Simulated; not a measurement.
AsH₆NO₄: band-structure calculation (part 1 of 2)

- system: AsH₆NO₄ (24 atoms in the cell)
- method: DFT r2SCAN, scalar-relativistic, plane waves, PAW, no spin polarisation

The structure derives from an entry of the Crystallography Open Database. Figures and captions count atoms from 1; the log counts them from 0 in places.

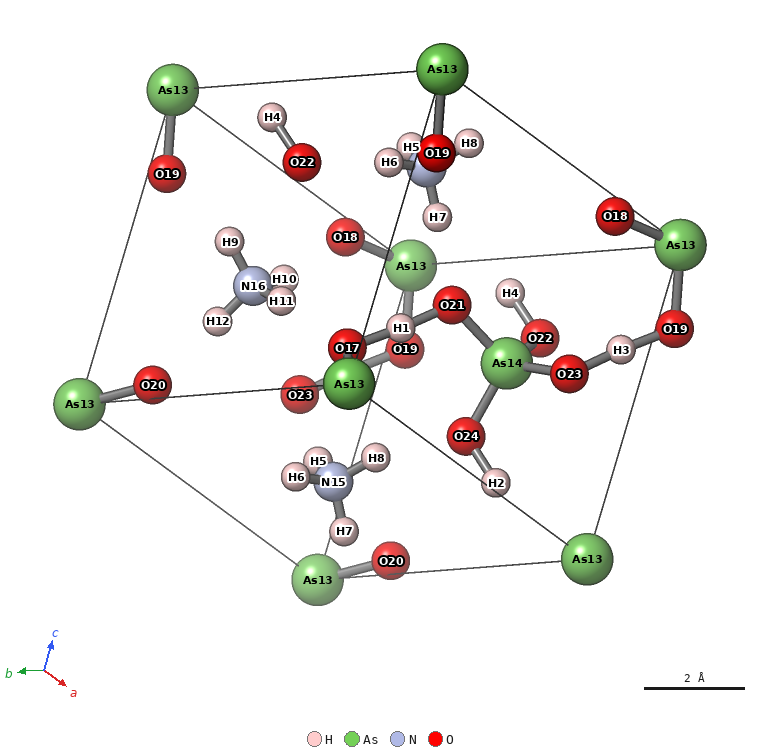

Figure 1. The structure (ball-and-stick view of the cell of the calculation, seen at an oblique angle; atoms are numbered from 1 in the order of the input). An atom can appear more than once, as a periodic image. Near neighbours in the periodic cell (some may lie outside the picture): H has 2 O at 1.20 Å; H has 1 N at 1.03 Å; As has 4 O at 1.69 Å; N has 4 H at 1.03 Å; O has 1 As at 1.69 Å and 1 H at 1.20 Å.

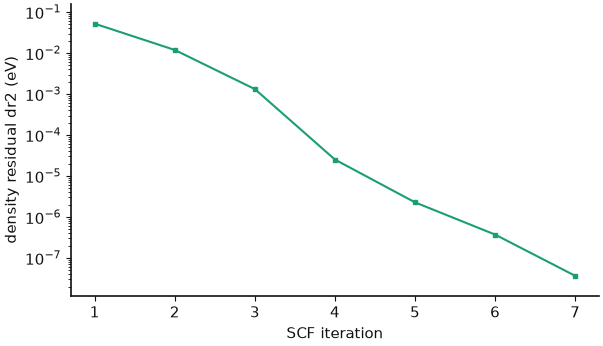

Figure 2. Convergence of the self-consistent field: density residual dr2 against the SCF iteration. The residual falls at every step.

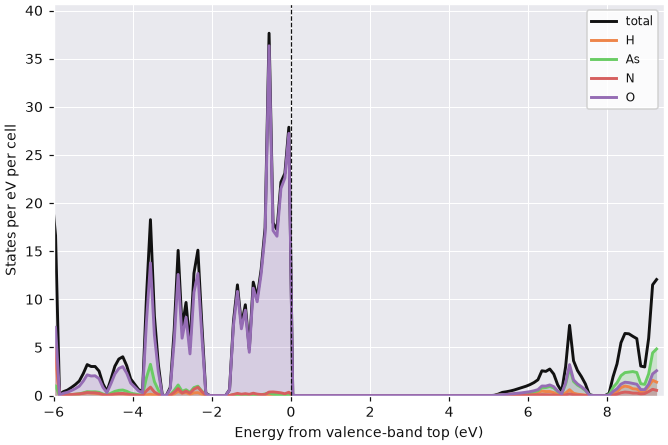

Figure 3. Density of states (projected on Löwdin-orthogonalised atomic shells), with energies from the valence-band top. There is a gap of 5.09 eV on the k-point mesh.

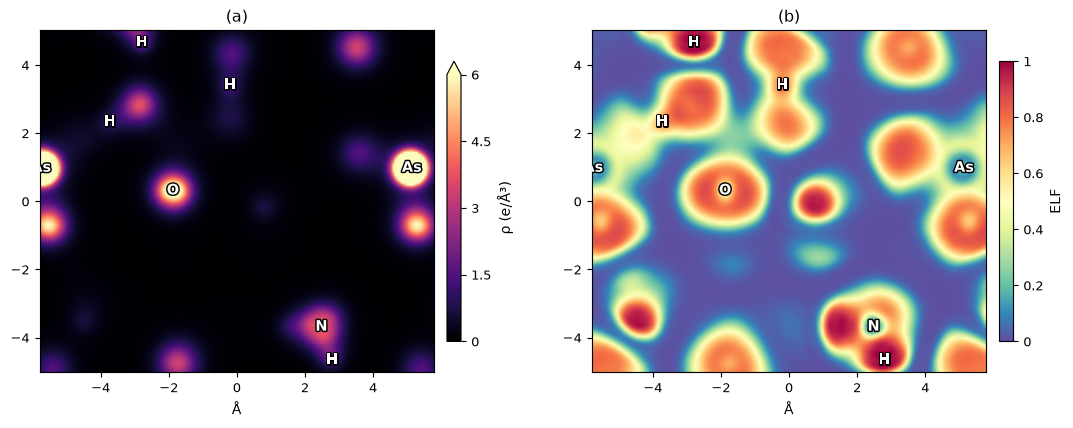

Figure 4. (a) valence electron density; (b) ELF on the (111) plane of the conventional cell. Away from the nuclei the density in this plane falls to 0.004 e/Å³ at its lowest. The fields are those of the smooth PAW valence density.

The input that produced these results follows, with the program's output.

### The input
```yaml
crystal:
  lattice:
    - [-3.7916413831, 3.7916413831, 3.9005440027]
    - [3.7916413831, -3.7916413831, 3.9005440027]
    - [3.7916413831, 3.7916413831, -3.9005440027]
  atoms:
    - { symbol: H, position: [0.375, 0.2797754926, 0.4047754926] }
    - { symbol: H, position: [0.7202245074, 0.125, 0.0952245074] }
    - { symbol: H, position: [0.875, 0.9702245074, 0.5952245074] }
    - { symbol: H, position: [0.0297754926, 0.625, 0.9047754926] }
    - { symbol: H, position: [0.5938550242, 0.6848713799, 0.1298331196] }
    - { symbol: H, position: [0.3151286201, 0.4449617397, 0.9089836443] }
    - { symbol: H, position: [0.5550382603, 0.4640219046, 0.8701668804] }
    - { symbol: H, position: [0.5359780954, 0.4061449758, 0.0910163557] }
    - { symbol: H, position: [0.1561449758, 0.7859780954, 0.5910163557] }
    - { symbol: H, position: [0.4348713799, 0.8438550242, 0.6298331196] }
    - { symbol: H, position: [0.1949617397, 0.5651286201, 0.4089836443] }
    - { symbol: H, position: [0.2140219046, 0.8050382603, 0.3701668804] }
    - { symbol: As, position: [0.0, 0.0, 0.0] }
    - { symbol: As, position: [0.75, 0.25, 0.5] }
    - { symbol: "N", position: [0.5, 0.5, 0.0] }
    - { symbol: "N", position: [0.25, 0.75, 0.5] }
    - { symbol: O, position: [0.2132841126, 0.2820834409, 0.2519290038] }
    - { symbol: O, position: [0.7179165591, 0.9698455628, 0.9312006716] }
    - { symbol: O, position: [0.0301544372, 0.9613551088, 0.7480709962] }
    - { symbol: O, position: [0.0386448912, 0.7867158874, 0.0687993284] }
    - { symbol: O, position: [0.5367158874, 0.2886448912, 0.5687993284] }
    - { symbol: O, position: [0.0320834409, 0.4632841126, 0.7519290038] }
    - { symbol: O, position: [0.7198455628, 0.9679165591, 0.4312006716] }
    - { symbol: O, position: [0.7113551088, 0.2801544372, 0.2480709962] }
basis:
  ecutwfc: 500
kpoints:
  mp_grid: { grid: [4, 4, 4] }
  band_path:
    path:
      - [[0.0, 0.0, 0.0], [0.0, 0.0, 0.5], [0.25, 0.25, 0.25], [0.0, 0.5, 0.0], [0.0, 0.0, 0.0], [0.5, 0.5, -0.5], [0.48623495, 0.51376505, -0.48623495]]
      - [[-0.48623495, 0.48623495, 0.48623495], [0.0, 0.0, 0.0]]
      - [[0.0, 0.0, 0.5], [-0.47246991, 0.47246991, 0.5]]
      - [[0.5, 0.5, -0.47246991], [0.5, 0.5, -0.5]]
    npoints: 10
hamiltonian:
  xc: r2scan
scf:
  occupations: { method: gaussian, width: 0.02 }
  n_extra_bands: 60
output:
  forces: true
  stress: true
  eigenvalues: true
  populations: true
  dos: { projected: true, de: 0.02, nscf_kmesh: { grid: [6, 6, 6] } }
  bader: false
  write_density: true
  write_potential: true
  elf: true
  volumetric_format: npy
```

Launched with:
```bash
dft run input.yaml --threads 8 --pin off --max-ram 22528MiB --backend cpu --events-out ev --progress --plain --runs-dir out
```

### The program's output
```
scf.n_extra_bands = 60 over 50 filled bands (N_el = 100.0): the run solves 110 bands
Engine: dft, aarch64-unknown-linux-gnu
Pseudopotentials: kind: paw
Pseudopotential: H, paw, valence charge 1, recommended cutoff 500 eV (meta_gga), H.paw
Pseudopotential: As, paw, valence charge 15, recommended cutoff 500 eV (meta_gga), As.paw
Pseudopotential: N, paw, valence charge 5, recommended cutoff 500 eV (meta_gga), N.paw
Pseudopotential: O, paw, valence charge 6, recommended cutoff 500 eV (meta_gga), O.paw
Functional definition: r2SCAN
  parameter k0 = 0.174
  parameter k1 = 0.065
  parameter a1 = 4.9479
  exchange = r2scan_x(k0 = k0, k1 = k1, a1 = a1)
  correlation = r2scan_c
Crystal: 24 atoms, lattice volume = 224.305 Å³
Basis set: ecut = 500 eV, 5643 PW (Γ), exchange–correlation on 200×200×200 points (64 copies of the dense FFT grid, shifted against one another)
Bands: 110, of which v1, the nominal top of the filled ones, is band 50 counted from 1 (49 counted from 0)
Symmetry: 8 space group operations
Space group: I-42d (ITA 122), of the structure as read, at distance tolerance 6.1e-5 Å
k-points: 13 of 64 (time reversal used)
Non-local potential: H, projectors of the file, l = 0: 2, l = 1: 1
Non-local potential: As, projectors of the file, l = 0: 2, l = 1: 2, l = 2: 3, l = 3: 1
Non-local potential: N, projectors of the file, l = 0: 2, l = 1: 2, l = 2: 1
Non-local potential: O, projectors of the file, l = 0: 2, l = 1: 2, l = 2: 1
PAW form: soft (Blöchl's): semilocal exchange-correlation on the pseudo side does not see the compensation charge
PAW frozen core: As, regenerated for the run's functional (the file was generated under x = pbe(κ = 0.804, μ = 0.2195149727645171), c = pbe(β = 0.06672455060314922))
PAW frozen core: N, regenerated for the run's functional (the file was generated under x = pbe(κ = 0.804, μ = 0.2195149727645171), c = pbe(β = 0.06672455060314922))
PAW frozen core: O, regenerated for the run's functional (the file was generated under x = pbe(κ = 0.804, μ = 0.2195149727645171), c = pbe(β = 0.06672455060314922))
PAW one-centre angular grid: H, 302 points (default); XC on 160 Gauss nodes
PAW one-centre angular grid: As, 590 points (default); XC on 160 Gauss nodes
PAW one-centre angular grid: N, 302 points (default); XC on 160 Gauss nodes
PAW one-centre angular grid: O, 302 points (default); XC on 160 Gauss nodes
Initial density: superposition of atomic densities (neutral atoms: chi_scale 0, normalization atom), corrected by the library's trained network
Initial wavefunctions: pseudopotential atomic-orbital guess
Functional: x = r2scan, c = r2scan; τ floored in thin density (d = 2e-4 eV/Å³)
SCF iter   1: F=—  HF=-15240.442549 eV  |F-HF|=—  |Δ(HF+E_count)|=         —  Δρ=6.04e-3  dr2=5.21e-2  dr2_τ=1.22e0  ethr=1.77e-3  ⟨swp⟩=5.5  Hψ=6536  notcnv=0  defer=380
preconditioner: auto → Resta (q_TF=auto, 2.385 Å⁻¹)  ε∞=1.9  [insulator: Δε(μ)=5.099 eV  Ē_g=23.315 eV  σ=0.020 eV  W_gap=1.00  n_scr=54 (ndim 8)  ℏωp=22.2 eV  f_vac=0.203  D(μ)=0.00/eV (n_scr^D=0)  ε∞_Penn≈1.9]
SCF iter   2: F=—  HF=-15240.348922 eV  |F-HF|=—  |Δ(HF+E_count)|=   9.36e-2  Δρ=3.71e-3  dr2=1.19e-2  dr2_τ=1.33e-3  ethr=5.21e-5  ⟨swp⟩=3.0  Hψ=2458  notcnv=0  defer=701
SCF iter   3: F=—  HF=-15240.346452 eV  |F-HF|=—  |Δ(HF+E_count)|=   2.47e-3  Δρ=8.89e-4  dr2=1.32e-3  dr2_τ=3.05e-4  ethr=1.19e-5  ⟨swp⟩=2.0  Hψ=1253  notcnv=0  defer=701
SCF iter   4: F=—  HF=-15240.346443 eV  |F-HF|=—  |Δ(HF+E_count)|=   8.73e-6  Δρ=1.58e-4  dr2=2.52e-5  dr2_τ=1.24e-5  ethr=1.32e-6  ⟨swp⟩=2.9  Hψ=1711  notcnv=0  defer=701
SCF iter   5: F=—  HF=-15240.346307 eV  |F-HF|=—  |Δ(HF+E_count)|=   1.36e-4  Δρ=4.81e-5  dr2=2.28e-6  dr2_τ=2.83e-7  ethr=2.52e-8  ⟨swp⟩=2.0  Hψ=1350  notcnv=0  defer=701
SCF iter   6: F=—  HF=-15240.346311 eV  |F-HF|=—  |Δ(HF+E_count)|=   3.72e-6  Δρ=1.35e-5  dr2=3.73e-7  dr2_τ=4.77e-8  ethr=2.28e-9  ⟨swp⟩=2.0  Hψ=1379  notcnv=0  defer=701
SCF iter   7: F=-15240.346311 eV  HF=-15240.346311 eV  |F-HF|=7.63e-9  |Δ(HF+E_count)|=   1.32e-7  Δρ=4.45e-6  dr2=3.68e-8  dr2_τ=3.38e-9  ethr=1.00e-10  ⟨swp⟩=20.3  Hψ=13048  notcnv=0
SCF 1 converged in 7 iterations: F = -15240.346311 eV  dr2 = 3.68e-8
  greatest PAW one-centre occupation: 1.000 electrons in one spin orbital (limit 2), on the As atom at site 13 (counted from 0), in its partial waves of l = 2
NSCF: frozen V_eff on 94 k-points
NSCF: frozen V_eff on 30 k-points
SCF converged after 7 iterations
Free energy (F): -15240.346311 eV
Harris-Foulkes:  -15240.346311 eV  (|F-HF|=7.63e-9)
Internal energy: -15240.346311 eV  (E = F + TS)
E sigma→0 (E₀):  -15240.346311 eV
Fermi energy:    3.001723 eV
--- Per-component energies (eV) ---
  E_band       = -1235.731287
  E_kinetic    = 2046.887922
  E_local      = -10729.615416  (includes V_loc(G=0)·N_el)
  E_nonlocal   = -835.398776
  E_hartree    = 4730.974208
  E_xc         = -955.972286
  E_vxc        = -1335.283992  (∫ρ·V_xc dr)
  E_paw        = -5257.662891  (= ΣΔE_a)
  E_vpaw       = 68.795074  (= ΣTr[D̂ρ^β])
  E_aug_tail   = 0.003548  (compensation charges beyond the density's cutoff)
  E_vtau       = 86.932417  (kinetic-family band-sum trace: ∫τ·v_τ [+ j·A + Jᵃ·Aᵃ] dr)
  E_ewald      = -4236.333148
  E_core_change = -3.229472  (= ΣΔE_core)
  E_smearing   = -0.000000  (= −TS)
  E_closure    = -0.000000  (closes the sum)
  Σ components = -15240.346311   (vs F -15240.346311, Δ=0.00e0)
```

Time and hardware: the r2SCAN single point behind this (24 atoms in its input) took 80 s of wall time on 8 threads of Arm Neoverse V1, with a peak memory of 2.9 GiB. The host was shared, and the program was a development build.
